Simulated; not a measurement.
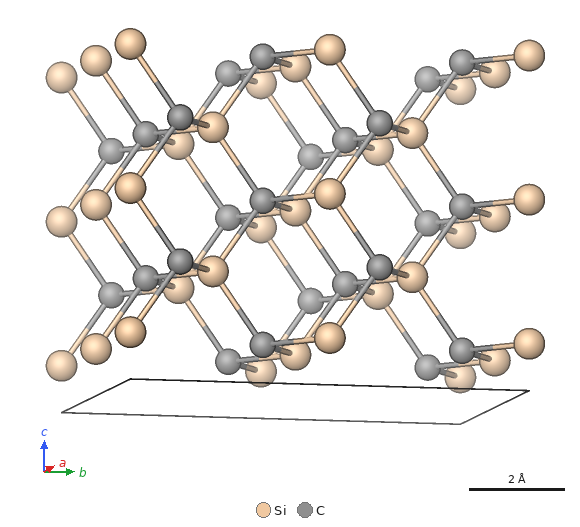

Starting structure of a slab of composition SiC (cut from the F-43m phase). A ball-and-stick model of the cell of the calculation, outlined in the plane, without the vacuum (origin shifted), seen from a free direction.

Case: clean slab, lower planes held. The slab is the (1 1 0) face of SiC. 16 atoms are held fixed.

Method: DFT PBE+D3(BJ), scalar-relativistic, plane waves, PAW.

Input
```yaml
crystal:
  lattice:
    - [6.1499993395, 0.0, 0.0]
    - [0.0, 8.6974124746, 0.0]
    - [0.0, 0.0, 22.1499993395]
  atoms:
    - { symbol: Si, position: [0.25, 0.75, 0.3611738257] }
    - { symbol: Si, position: [0.25, 0.25, 0.3611738257] }
    - { symbol: Si, position: [0.75, 0.75, 0.3611738257] }
    - { symbol: Si, position: [0.75, 0.25, 0.3611738257] }
    - { symbol: C, position: [0.5, 0.125, 0.3611738257] }
    - { symbol: C, position: [0.5, 0.625, 0.3611738257] }
    - { symbol: C, position: [0.0, 0.125, 0.3611738257] }
    - { symbol: C, position: [0.0, 0.625, 0.3611738257] }
    - { symbol: Si, position: [0.5, 0.5, 0.4305869128] }
    - { symbol: Si, position: [0.5, 0.0, 0.4305869128] }
    - { symbol: Si, position: [0.0, 0.5, 0.4305869128] }
    - { symbol: Si, position: [0.0, 0.0, 0.4305869128] }
    - { symbol: C, position: [0.75, 0.875, 0.4305869128] }
    - { symbol: C, position: [0.75, 0.375, 0.4305869128] }
    - { symbol: C, position: [0.25, 0.875, 0.4305869128] }
    - { symbol: C, position: [0.25, 0.375, 0.4305869128] }
    - { symbol: Si, position: [0.75, 0.25, 0.5] }
    - { symbol: Si, position: [0.75, 0.75, 0.5] }
    - { symbol: Si, position: [0.25, 0.25, 0.5] }
    - { symbol: Si, position: [0.25, 0.75, 0.5] }
    - { symbol: C, position: [0.0, 0.625, 0.5] }
    - { symbol: C, position: [0.0, 0.125, 0.5] }
    - { symbol: C, position: [0.5, 0.625, 0.5] }
    - { symbol: C, position: [0.5, 0.125, 0.5] }
    - { symbol: Si, position: [0.0, 0.0, 0.5694130872] }
    - { symbol: Si, position: [0.0, 0.5, 0.5694130872] }
    - { symbol: Si, position: [0.5, 0.0, 0.5694130872] }
    - { symbol: Si, position: [0.5, 0.5, 0.5694130872] }
    - { symbol: C, position: [0.25, 0.375, 0.5694130872] }
    - { symbol: C, position: [0.25, 0.875, 0.5694130872] }
    - { symbol: C, position: [0.75, 0.375, 0.5694130872] }
    - { symbol: C, position: [0.75, 0.875, 0.5694130872] }
    - { symbol: Si, position: [0.25, 0.75, 0.6388261743] }
    - { symbol: Si, position: [0.25, 0.25, 0.6388261743] }
    - { symbol: Si, position: [0.75, 0.75, 0.6388261743] }
    - { symbol: Si, position: [0.75, 0.25, 0.6388261743] }
    - { symbol: C, position: [0.5, 0.125, 0.6388261743] }
    - { symbol: C, position: [0.5, 0.625, 0.6388261743] }
    - { symbol: C, position: [0.0, 0.125, 0.6388261743] }
    - { symbol: C, position: [0.0, 0.625, 0.6388261743] }
basis:
  ecutwfc: 420
kpoints:
  mp_grid: { grid: [3, 2, 1] }
hamiltonian:
  xc: pbe
  dispersion: d3bj
scf:
  occupations: { method: gaussian, width: 0.05 }
output:
  forces: true
  eigenvalues: true
  write_density: true
  write_potential: true
  elf: true
  volumetric_format: npy
relax:
  adjacent_minimum: "off"
  f_tol: 0.03
  max_steps: 70
  constraints: [{ sites: [0, 1, 2, 3, 4, 5, 6, 7, 8, 9, 10, 11, 12, 13, 14, 15] }]
efield:
  axis: 3
  dipole_correction: true
  ramp_width: 0.04
```

Launched with:
```bash
dft run input.yaml --threads 4 --pin off --max-ram 10240MiB --backend cpu --events-out ev --progress --plain --runs-dir out
```

**What does the optimiser find from here?**

The largest moves, 0.33 Å, are those of Si33, Si34, Si35 and Si36. Si33 goes at 45° to the normal (−c side). By element the largest moves are Si 0.33 Å, C 0.03 Å. The cell doesn't change. Some distances before and after: Si33–C38 1.883 → 1.778 Å, Si17–C31 1.883 → 1.929 Å, C29–Si34 1.883 → 1.850 Å, C21–Si26 1.883 → 1.912 Å. Among the angles between lasting bonds that change: Si17–C31–Si36 109.5° → 98.4°, C37–Si34–C39 109.5° → 119.7°, Si34–C37–Si36 109.5° → 119.7°. The energy falls by 2.503 eV per cell of the calculation in 4 accepted moves (5 points after the start). Largest force component left free by the constraints: 2.8 eV/Å at the start, 0.017 eV/Å at the end. 1 step only repeated the SCF at the same geometry.

Step by step:

```tsv
step	E − E(0), meV/atom	largest force component, eV/Å	note
0	0.00	2.8341	
1	-45.77	1.6282	
2	-59.83	0.4854	
3	-61.87	0.4294	
4	-62.57	0.0167	
5	-62.57	0.0168	same geometry, SCF repeated
```

The end point in the same view:

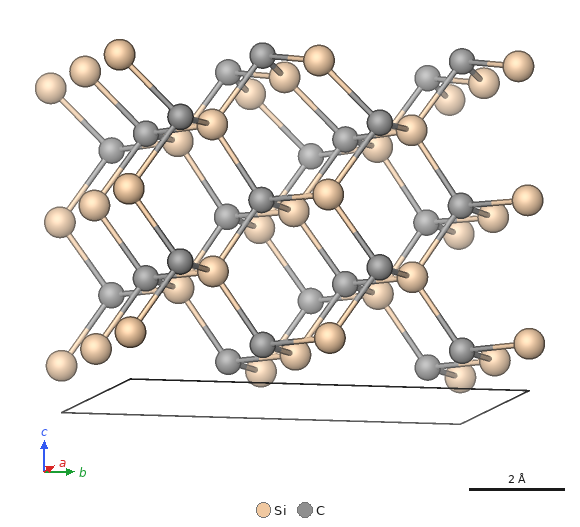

Run time: a run of the PBE+D3(BJ) relaxation behind this (40 atoms in its input) needed 45 s on 4 threads of AMD EPYC 9R45 (Zen 5), with a peak memory of 2.4 GiB. The host was shared with other jobs. The program was a development build.
